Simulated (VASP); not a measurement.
Run report: CaF2, geometry relaxation

The run: geometry relaxation of CaF2 (Fm-3m, 3 atoms in the cell). Method and program: Kohn-Sham DFT of a periodic cell, PBEsol, VASP PAW PBE potentials, recommended, no spin polarisation (VASP 6.6.1).

The structure derives from an entry of the Crystallography Open Database.

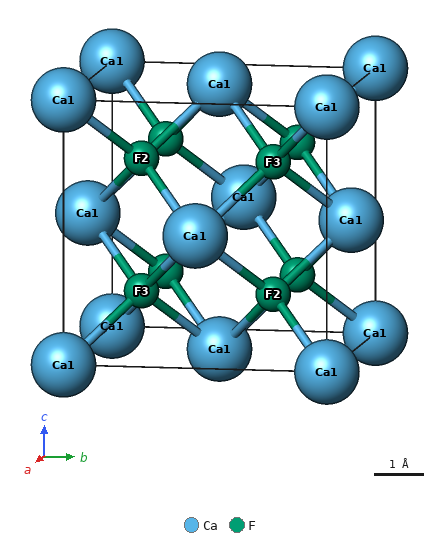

*The structure as given in the input (ball-and-stick view of the cell 4 times as large as that of the calculation, set on its symmetry axes, seen slightly off an axis; atoms are numbered from 1 in the order of the input). An atom can appear more than once, as a periodic image.*

Near neighbours in the periodic cell (some may lie outside the picture): Ca has 8 F at 2.40 Å; F has 4 Ca at 2.40 Å.

## INCAR
```
  PREC = Accurate
  ENCUT = 600
  EDIFF = 1E-7
  ISMEAR = 0
  SIGMA = 0.03
  LREAL = False
  LASPH = True
  NELM = 80
  ALGO = Fast
  ISIF = 2
  LWAVE = False
  LCHARG = False
  GGA = PS
  IBRION = 2
  NSW = 40
  EDIFFG = -0.01
```

## KPOINTS
```
regular mesh
0
Gamma
  8 8 8
```

## POSCAR
```
CaF2                                    
1.0
    0.0000000000      2.7655118056      2.7655118056
    2.7655118056      0.0000000000      2.7655118056
    2.7655118056      2.7655118056      0.0000000000
  Ca              F             
     1     2
Direct
     0.0000000000000000    0.0000000000000000    0.0000000000000000
     0.2500000000000000    0.2500000000000000    0.2500000000000000
     0.7500000000000000    0.7500000000000000    0.7500000000000000
```

Launch command:
```bash
cat potpaw_PBE.64/Ca_sv/POTCAR potpaw_PBE.64/F/POTCAR > POTCAR
mpirun -np 1 vasp_std > vasp.out
```

## OSZICAR
```
N       E                     dE             d eps       ncg     rms          rms(c)
DAV:   1     0.231996479550E+03    0.23200E+03   -0.14747E+04   928   0.168E+03
DAV:   2    -0.878461821153E+01   -0.24078E+03   -0.23420E+03  1200   0.405E+02
DAV:   3    -0.186373568869E+02   -0.98527E+01   -0.98469E+01  1000   0.927E+01
DAV:   4    -0.189657109261E+02   -0.32835E+00   -0.32827E+00  1640   0.131E+01
DAV:   5    -0.189673191992E+02   -0.16083E-02   -0.16083E-02  1008   0.966E-01    0.741E+00
RMM:   6    -0.178407087416E+02    0.11266E+01   -0.49823E+00   946   0.151E+01    0.302E+00
RMM:   7    -0.178558393448E+02   -0.15131E-01   -0.41886E-01  1013   0.425E+00    0.182E+00
RMM:   8    -0.178682455534E+02   -0.12406E-01   -0.11780E-01  1029   0.344E+00    0.334E-01
RMM:   9    -0.178714882153E+02   -0.32427E-02   -0.43484E-02  1109   0.108E+00    0.189E-01
RMM:  10    -0.178733076048E+02   -0.18194E-02   -0.14349E-02  1200   0.492E-01    0.153E-01
RMM:  11    -0.178757089344E+02   -0.24013E-02   -0.56040E-03  1075   0.525E-01    0.165E-01
RMM:  12    -0.178758157383E+02   -0.10680E-03   -0.40069E-03  1077   0.372E-01    0.106E-01
RMM:  13    -0.178759929560E+02   -0.17722E-03   -0.28153E-03  1092   0.270E-01    0.465E-02
RMM:  14    -0.178760122821E+02   -0.19326E-04   -0.59179E-04  1170   0.139E-01    0.381E-02
RMM:  15    -0.178760280847E+02   -0.15803E-04   -0.25985E-04  1147   0.868E-02    0.226E-03
RMM:  16    -0.178760366146E+02   -0.85299E-05   -0.80420E-05  1293   0.409E-02    0.206E-03
RMM:  17    -0.178760399830E+02   -0.33684E-05   -0.29216E-05  1235   0.229E-02    0.153E-03
RMM:  18    -0.178760413243E+02   -0.13413E-05   -0.13571E-05  1055   0.146E-02    0.318E-03
RMM:  19    -0.178760420904E+02   -0.76612E-06   -0.54513E-06  1004   0.994E-03    0.295E-03
RMM:  20    -0.178760425394E+02   -0.44900E-06   -0.27428E-06   929   0.715E-03    0.314E-03
RMM:  21    -0.178760426945E+02   -0.15506E-06   -0.11575E-06   861   0.480E-03    0.292E-03
RMM:  22    -0.178760428459E+02   -0.15148E-06   -0.56153E-07   826   0.387E-03    0.193E-03
RMM:  23    -0.178760430527E+02   -0.20677E-06   -0.36878E-07   762   0.428E-03    0.428E-04
RMM:  24    -0.178760430485E+02    0.41900E-08   -0.64070E-08   620   0.245E-03
   1 F= -.17876043E+02 E0= -.17876043E+02  d E =-.178760E+02
```

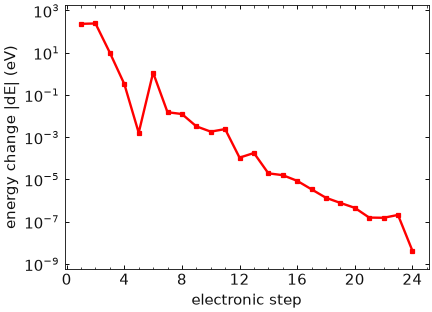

*Convergence of the self-consistent field: energy change |dE| against the electronic step.*

It takes 24 electronic steps. The density is held fixed in the first few steps, and dE rises again when its update begins.

## Parts of OUTCAR
```
PREC = Accurate
   ENCUT = 600
   EDIFF = 1E-7
   ISMEAR = 0
   LREAL = False
   LASPH = True
   NELM = 80
   ISIF = 2
   GGA = PS
   IBRION = 2
   NSW = 40
   EDIFFG = -0.01

 ion  position               nearest neighbor table
   1  0.000  0.000  0.000-   3 2.40   3 2.40   3 2.40   2 2.40   3 2.40   2 2.40   2 2.40   2 2.40

   2  0.250  0.250  0.250-   1 2.40   1 2.40   1 2.40   1 2.40
   3  0.750  0.750  0.750-   1 2.40   1 2.40   1 2.40   1 2.40

  LATTYP: Found a face centered cubic cell.
 ALAT       =     5.5310236112

  Lattice vectors:

 A1 = (   0.0000000000,   2.7655118056,   2.7655118056)
 A2 = (   2.7655118056,   0.0000000000,   2.7655118056)
 A3 = (   2.7655118056,   2.7655118056,   0.0000000000)

Analysis of symmetry for initial positions (statically):
=====================================================================
 Subroutine PRICEL returns:
 Original cell was already a primitive cell.

 Routine SETGRP: Setting up the symmetry group for a
 face centered cubic supercell.

 Subroutine GETGRP returns: Found 48 space group operations
 (whereof 48 operations were pure point group operations)
 out of a pool of 48 trial point group operations.

The static configuration has the point symmetry O_h .

Analysis of symmetry for dynamics (positions and initial velocities):
=====================================================================
 Subroutine PRICEL returns:
 Original cell was already a primitive cell.

 Routine SETGRP: Setting up the symmetry group for a
 face centered cubic supercell.

 Subroutine GETGRP returns: Found 48 space group operations
 (whereof 48 operations were pure point group operations)
 out of a pool of 48 trial point group operations.

The dynamic configuration has the point symmetry O_h .

 Subroutine INISYM returns: Found 48 space group operations
 (whereof 48 operations are pure point group operations),
 and found     1 'primitive' translations

----------------------------------------------------------------------------------------

                                     Primitive cell

  volume of cell :      42.3016

  direct lattice vectors                    reciprocal lattice vectors
     0.000000000  2.765511806  2.765511806    -0.180798360  0.180798360  0.180798360
     2.765511806  0.000000000  2.765511806     0.180798360 -0.180798360  0.180798360
     2.765511806  2.765511806  0.000000000     0.180798360  0.180798360 -0.180798360

  length of vectors
     3.911024302  3.911024302  3.911024302     0.313151946  0.313151946  0.313151946

  position of ions in fractional coordinates (direct lattice)
     0.000000000  0.000000000  0.000000000
     0.250000000  0.250000000  0.250000000
     0.750000000  0.750000000  0.750000000

  ion indices of the primitive-cell ions
   primitive index   ion index
                 1           1
                 2           2
                 3           3

----------------------------------------------------------------------------------------

 KPOINTS: regular mesh

Automatic generation of k-mesh.
 Grid dimensions read from file:
 generate k-points for:    8    8    8

 Generating k-lattice:

  Cartesian coordinates                     Fractional coordinates (reciprocal lattice)
    -0.022599795  0.022599795  0.022599795     0.125000000  0.000000000  0.000000000
     0.022599795 -0.022599795  0.022599795     0.000000000  0.125000000  0.000000000
     0.022599795  0.022599795 -0.022599795     0.000000000  0.000000000  0.125000000

  Length of vectors
     0.039143993  0.039143993  0.039143993

  Shift w.r.t. Gamma in fractional coordinates (k-lattice)
     0.000000000  0.000000000  0.000000000

 Subroutine IBZKPT returns following result:
 ===========================================

 Found     29 irreducible k-points:

 Following reciprocal coordinates:
            Coordinates               Weight
  0.000000  0.000000  0.000000      1.000000
  0.125000  0.000000  0.000000      8.000000
  0.250000  0.000000  0.000000      8.000000
  0.375000  0.000000  0.000000      8.000000
  0.500000  0.000000  0.000000      4.000000
  0.125000  0.125000  0.000000      6.000000
  0.250000  0.125000  0.000000     24.000000
  0.375000  0.125000  0.000000     24.000000
  0.500000  0.125000  0.000000     24.000000
 -0.375000  0.125000  0.000000     24.000000
 -0.250000  0.125000  0.000000     24.000000
 -0.125000  0.125000  0.000000     12.000000
  0.250000  0.250000  0.000000      6.000000
  0.375000  0.250000  0.000000     24.000000
  0.500000  0.250000  0.000000     24.000000
 -0.375000  0.250000  0.000000     24.000000
 -0.250000  0.250000  0.000000     12.000000
  0.375000  0.375000  0.000000      6.000000
  0.500000  0.375000  0.000000     24.000000
 -0.375000  0.375000  0.000000     12.000000
  0.500000  0.500000  0.000000      3.000000
  0.375000  0.250000  0.125000     24.000000
  0.500000  0.250000  0.125000     48.000000
 -0.375000  0.250000  0.125000     24.000000
 [... further k-points ...]
   k-points           NKPTS =     29   k-points in BZ     NKDIM =     29   number of bands    NBANDS=     16
   number of dos      NEDOS =    301   number of ions     NIONS =      3
   total plane-waves  NPLWV =  32768
   dimension x,y,z NGX =    32 NGY =   32 NGZ =   32
   dimension x,y,z NGXF=    64 NGYF=   64 NGZF=   64
   ions per type =               1   2
   NGX,Y,Z   is equivalent  to a cutoff of  13.60, 13.60, 13.60 a.u.
   NGXF,Y,Z  is equivalent  to a cutoff of  27.20, 27.20, 27.20 a.u.
 SYSTEM =  unknown system
   PREC   = accura    normal or accurate (medium, high low for compatibility)
   ISTART =      0    job   : 0-new  1-cont  2-samecut
   ICHARG =      2    charge: 1-file 2-atom 10-const
   ISPIN  =      1    spin polarized calculation?
   LNONCOLLINEAR =      F non collinear calculations
   LSORBIT =      F    spin-orbit coupling
   LASPH  =      T    aspherical Exc in radial PAW
   ENCUT  =  600.0 eV  44.10 Ry    6.64 a.u.   7.81  7.81  7.81*2*pi/ulx,y,z
   NELM   =     80;   NELMIN=  2; NELMDL= -5     # of ELM steps
   EDIFF  = 0.1E-06   stopping-criterion for ELM
   LREAL  =      F    real-space projection
   EDIFFG = -.1E-01   stopping-criterion for IOM
   NSW    =     40    number of steps for IOM
   IBRION =      2    ionic relax: 0-MD 1-quasi-New 2-CG
   NFREE  =      1    steps in history (QN), initial steepest desc. (CG)
   ISIF   =      2    stress and relaxation
   ISYM   =      2    0-nonsym 1-usesym 2-fastsym
   POTIM  = 0.5000    time-step for ionic-motion
   TEBEG  =    0.0;   TEEND  =   0.0 temperature during run
   PSTRESS=    0.0 pullay stress
   NELECT =      24.0000    total number of electrons
   NUPDOWN=      -1.0000    fix difference up-down
   EMIN   =  10.00;   EMAX   =-10.00  energy-range for DOS
   EFERMI =   0.00;   METHOD = LEGACY
   ISMEAR =     0;   SIGMA  =   0.03  broadening in eV -4-tet -1-fermi 0-gaus
   EFERMI_NEDOS =   21; number of points for ismear=-14 and -15
   IALGO  =     68    algorithm
   IMIX   =      4    mixing-type and parameters
     AMIX     =   0.40;   BMIX     =  1.00
     AMIX_MAG =   1.60;   BMIX_MAG =  1.00
  volume/ion in A,a.u.               =      14.10        95.16
  Fermi-wavevector in a.u.,A,eV,Ry     =   1.355272  2.561092 24.990659  1.836762
  Thomas-Fermi vector in A             =   2.482373
   LORBIT       =      0    0 simple, 1 ext, 2 COOP (PROOUT), +10 PAW based schemes
   GGA     = PS    functional components
   LHFCALC =     F    Hartree Fock is set to
   AEXX    =    0.0000 exact exchange contribution
   IVDW    =     0    specifies the selected vdW correction
   LEPSILON=     F    determine dielectric tensor
   LRPA    =     F    only Hartree local field effects (RPA)
 conjugate gradient relaxation of ions
 non-spin polarized calculation
 RMM-DIIS sequential band-by-band and
 Gauss-broadening in eV      SIGMA  =   0.03
  energy-cutoff  :      600.00
  volume of cell :       42.30
 maximum number of plane-waves:      1428
   NGX = 15   NGY = 15   NGZ = 15

 number of electron      24.0000009 magnetization

 Free energy of the ion-electron system (eV)
  ---------------------------------------------------
  ext. energy  EPLUGINS =         0.00000000
  ---------------------------------------------------
  free energy    TOTEN  =       -17.87604305 eV

  energy without entropy =      -17.87604305  energy(sigma->0) =      -17.87604305

 E-fermi :  -1.0569     XC(G=0):  -9.7036     alpha+bet :-10.1234

 val. band max:       -1.2791258550   @ k =   0.5000   0.5000   0.0000
 cond. band min:       5.6055670810   @ k =   0.0000   0.0000   0.0000
 fundamental gap:      6.8846929360
 Fermi energy:        -1.0569251350

 k-point     1 :       0.0000    0.0000    0.0000
  band No.  band energies     occupation
      1     -37.2733      2.00000
      2     -21.0100      2.00000
      3     -20.2778      2.00000
      4     -18.2964      2.00000
      5     -18.2964      2.00000
      6     -18.2964      2.00000
      7      -3.3064      2.00000
      8      -3.3064      2.00000
      9      -3.3064      2.00000
     10      -1.5310      2.00000
     11      -1.5310      2.00000
     12      -1.5310      2.00000
     13       5.6056      0.00000
     14       7.6992      0.00000
     15       7.6992      0.00000
     16       9.6518      0.00000

 k-point     2 :       0.1250    0.0000    0.0000
  band No.  band energies     occupation
      1     -37.2692      2.00000
      2     -21.0480      2.00000
      3     -20.3146      2.00000
      4     -18.3018      2.00000
      5     -18.3018      2.00000
      6     -18.2301      2.00000
      7      -3.2396      2.00000
      8      -3.2396      2.00000
      9      -3.1878      2.00000
     10      -1.7092      2.00000
     11      -1.6000      2.00000
     12      -1.6000      2.00000
     13       6.0016      0.00000
     14       7.7293      0.00000
     15       7.7293      0.00000
     16       9.5195      0.00000

 k-point     3 :       0.2500    0.0000    0.0000
  band No.  band energies     occupation
      1     -37.2592      2.00000
      2     -21.1117      2.00000
      3     -20.4342      2.00000
      4     -18.3149      2.00000
      5     -18.3149      2.00000
      6     -18.0641      2.00000
      7      -3.0630      2.00000
      8      -3.0630      2.00000
      9      -2.9063      2.00000
     10      -2.0815      2.00000
     11      -1.7769      2.00000
     12      -1.7769      2.00000
     13       6.9100      0.00000
     14       7.8021      0.00000
     15       7.8021      0.00000
     16       9.2736      0.00000

 k-point     4 :       0.3750    0.0000    0.0000
  band No.  band energies     occupation
      1     -37.2492      2.00000
      2     -21.1350      2.00000
      3     -20.5945      2.00000
      4     -18.3279      2.00000
      5     -18.3279      2.00000
      6     -17.8938      2.00000
      7      -2.8471      2.00000
      8      -2.8471      2.00000
      9      -2.6377      2.00000
     10      -2.3922      2.00000
     11      -1.9863      2.00000
     12      -1.9863      2.00000
     13       7.7722      0.00000
     14       7.8745      0.00000
     15       7.8746      0.00000
     16       9.1878      0.00000

 k-point     5 :       0.5000    0.0000    0.0000
  band No.  band energies     occupation
      1     -37.2451      2.00000
      2     -21.1280      2.00000
      3     -20.6768      2.00000
      4     -18.3332      2.00000
      5     -18.3332      2.00000
      6     -17.8226      2.00000
      7      -2.7293      2.00000
      8      -2.7293      2.00000
      9      -2.5480      2.00000
     10      -2.4897      2.00000
     11      -2.0990      2.00000
     12      -2.0990      2.00000
     13       7.9042      0.00000
     14       7.9042      0.00000
     15       8.1938      0.00000
     16       9.0763      0.00000

 [... the levels of 18 k-points are left out ...]

 k-point    24 :      -0.3750    0.2500    0.1250
  band No.  band energies     occupation
      1     -37.2404      2.00000
      2     -21.0627      2.00000
      3     -20.8451      2.00000
      4     -18.3552      2.00000
      5     -18.1433      2.00000
      6     -17.9026      2.00000
      7      -3.1851      2.00000
      8      -3.1378      2.00000
      9      -2.5120      2.00000
     10      -2.2245      2.00000
     11      -1.7584      2.00000
     12      -1.7002      2.00000
     13       7.2315      0.00000
     14       8.0735      0.00000
     15       8.3066      0.00000
     16       8.7497      0.00000

 [... further k-points ...]

------------------------ aborting loop because EDIFF is reached ----------------------------------------

  FORCE on cell =-STRESS in cart. coord.  units (eV):
  Direction    XX          YY          ZZ          XY          YZ          ZX
  --------------------------------------------------------------------------------------
  -------------------------------------------------------------------------------------
  Total       -1.1754029     -1.1754029     -1.1754029     -0.0000000      0.0000000      0.0000000
  in kB      -44.5185289    -44.5185289    -44.5185289     -0.0000000      0.0000000      0.0000000
  external PRESSURE =     -44.5185289 kB  Pullay stress =       0.0000000 kB

 VOLUME and BASIS-vectors are now :
 -----------------------------------------------------------------------------
  energy-cutoff  :      600.00
  volume of cell :       42.30
      direct lattice vectors                 reciprocal lattice vectors
     0.000000000  2.765511806  2.765511806    -0.180798360  0.180798360  0.180798360
     2.765511806  0.000000000  2.765511806     0.180798360 -0.180798360  0.180798360
     2.765511806  2.765511806  0.000000000     0.180798360  0.180798360 -0.180798360

 POSITION                                       TOTAL-FORCE (eV/Angst)
 -----------------------------------------------------------------------------------
      0.00000      0.00000      0.00000         0.000000      0.000000      0.000000
      1.38276      1.38276      1.38276        -0.000000     -0.000000     -0.000000
      4.14827      4.14827      4.14827         0.000000      0.000000      0.000000
 -----------------------------------------------------------------------------------
    total drift:                                0.000000     -0.000000      0.000000

  FREE ENERGIE OF THE ION-ELECTRON SYSTEM (eV)
  ---------------------------------------------------
  free  energy   TOTEN  =       -17.8760430485 eV

  energy  without entropy=      -17.8760430485  energy(sigma->0) =      -17.87604305

 reached required accuracy - stopping structural energy minimisation
```

## CONTCAR
```
CaF2
   1.00000000000000
     0.0000000000000000    2.7655118056000001    2.7655118056000001
     2.7655118056000001    0.0000000000000000    2.7655118056000001
     2.7655118056000001    2.7655118056000001    0.0000000000000000
  Ca              F
     1     2
Direct
     0.0000000000000000    0.0000000000000000    0.0000000000000000
     0.2500000000000000    0.2500000000000000    0.2500000000000000
     0.7500000000000000    0.7500000000000000    0.7500000000000000

  0.00000000E+00  0.00000000E+00  0.00000000E+00
  0.00000000E+00  0.00000000E+00  0.00000000E+00
  0.00000000E+00  0.00000000E+00  0.00000000E+00
```

## Key numbers

```json
{"quantity": "outcome", "value": "converged"}
{"quantity": "space group (tolerance 0.01 Å)", "value": "Fm-3m (225)"}
{"quantity": "electrons treated", "value": "24"}
{"quantity": "free energy", "value": "−17.8760 eV"}
{"quantity": "gap on the k-point mesh", "value": "6.88 eV"}
{"quantity": "pressure", "value": "−4.45 GPa"}
{"quantity": "final volume", "value": "42.30 Å³"}
{"quantity": "largest force (length of the vector)", "value": "under 0.001 eV/Å"}
{"quantity": "hardware", "value": "1 thread of Intel Xeon (Granite Rapids), 176 GiB of memory available, shared host"}
{"quantity": "wall time", "value": "16 s"}
{"quantity": "peak memory", "value": "0.18 GiB"}
```
